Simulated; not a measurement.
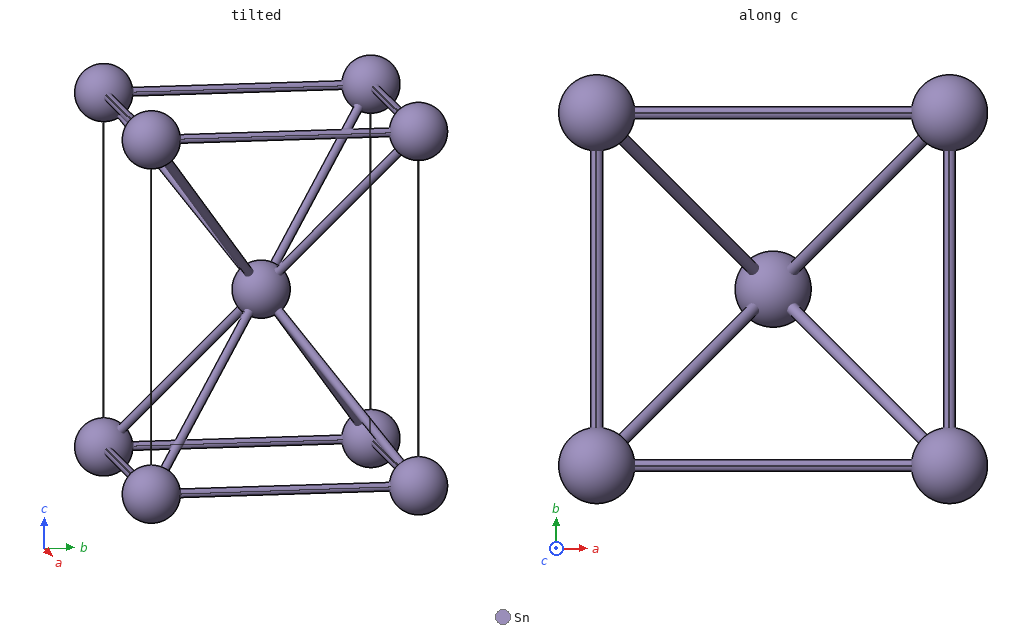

Crystal structure, ball-and-stick style, seen slightly off an axis and along the c axis. The conventional unit cell is drawn as a box.

Sn, space group I4/mmm (No. 139), a = 3.481 Å, b = 3.481 Å, c = 4.619 Å, α = 90.00°, β = 90.00°, γ = 90.00°. The initial geometry was a structure as deposited in the Crystallography Open Database. Earlier steps of the study may have refined or changed the cell and positions. It was run through an electronic-structure code as a DFT input.

This one geometry was computed with an electronic-structure code (DFT, plane waves, PAW) at four levels of theory: PBE with spin-orbit coupling, PBE, r2SCAN and PBEsol.

**Which level gives the highest pressure at this volume, and what does that say about its equilibrium volume?**

Highest: PBE with spin-orbit coupling (0.0 GPa) and PBE (0.0 GPa), which points to the largest equilibrium volume. Lowest, with the smallest volume: PBEsol (-2.7 GPa). Levels within 0.5 GPa of each other can't be told apart.

**How does the band gap change with the level of theory?**

All levels give a metal.

**Collect the results in a table.**

| level | cutoff (eV) | k-mesh of the run's cell | gap (eV) | pressure (GPa) |
| --- | --- | --- | --- | --- |
| PBE with spin-orbit coupling | 420 | 18×18×18 | metal | 0.0 |
| PBE | 420 | 18×18×18 | metal | 0.0 |
| r2SCAN | 500 | 18×18×18 | metal | -1.2 |
| PBEsol | 420 | 18×18×18 | metal | -2.7 |

Gaps are taken on the k-mesh, the band path or extra points of each run.

Wall times: PBE single point, 24 s; PBEsol single point, 26 s; r2SCAN single point, 52 s; PBE single point with spin-orbit coupling, 62 s. They ran on one thread of Arm Neoverse V2. Launch command: `dft run input.yaml --threads 1 --pin off --max-ram 2560MiB --backend cpu --events-out ev --progress --plain --runs-dir out`. The times give a sense of scale, and aren't a controlled comparison. The hosts were shared, and the program was a development build.
